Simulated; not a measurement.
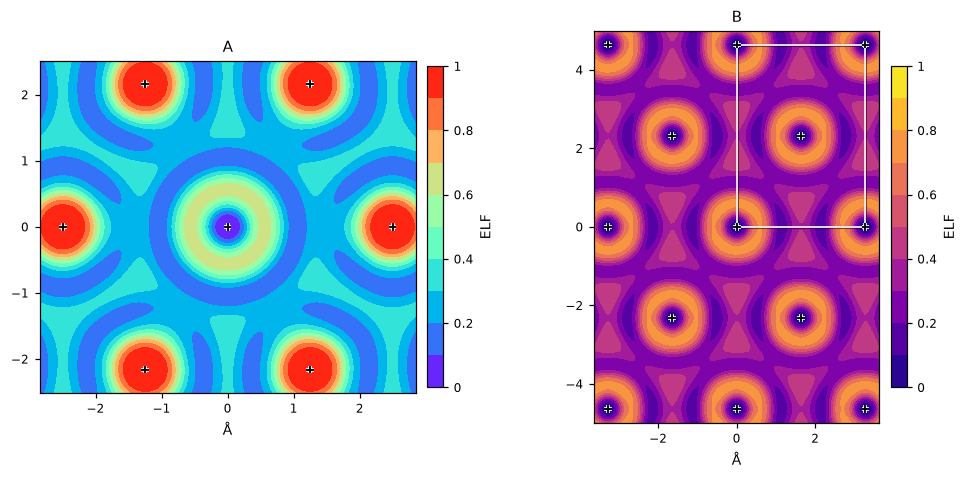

The ELF of 2 systems, each on a plane through atoms (crosses mark nuclei in the plane).

Method: DFT PBEsol, scalar-relativistic, plane waves, PAW.

System 1: TiCo$_{3}$, the (111) plane of the conventional cell. Space group Pm-3m; spin-polarised.

```yaml
crystal:
  lattice:
    - [3.52825, 0.00000, 0.00000]
    - [0.00000, 3.52825, 0.00000]
    - [0.00000, 0.00000, 3.52825]
  atoms:
    - { symbol: Ti, position: [0.00000, 0.00000, 0.00000] }
    - { symbol: Co, position: [0.00000, 0.50000, 0.50000] }
    - { symbol: Co, position: [0.50000, 0.00000, 0.50000] }
    - { symbol: Co, position: [0.50000, 0.50000, 0.00000] }
```

System 2: Ta, the (101) plane of the conventional cell. Space group Im-3m; a cell that goes back to a database of computed crystals (as listed there, or changed since), not necessarily the ambient phase; computed without spin polarisation.

> Which map belongs to which system?

Panel A is system 1, TiCo$_{3}$: the plane holds Ti and Co. Ti–Co (2.49 Å): the ELF is about 0.20 at the midpoint; no localised pair shows between them. Panel B is system 2, Ta: the plane holds Ta. Ta–Ta (2.84 Å): the ELF is about 0.30 at the midpoint; no shared electron pair shows on this line.

Wall times: PBEsol single point (4 atoms), 15 s on 2 threads of AMD EPYC 7R43 (Zen 3); PBEsol cell relaxation, 17 s on one thread of Intel Xeon Platinum 8259CL (Skylake/Cascade Lake). Each time covers all that its run computed. The hosts were shared with other jobs. The program was a development build.
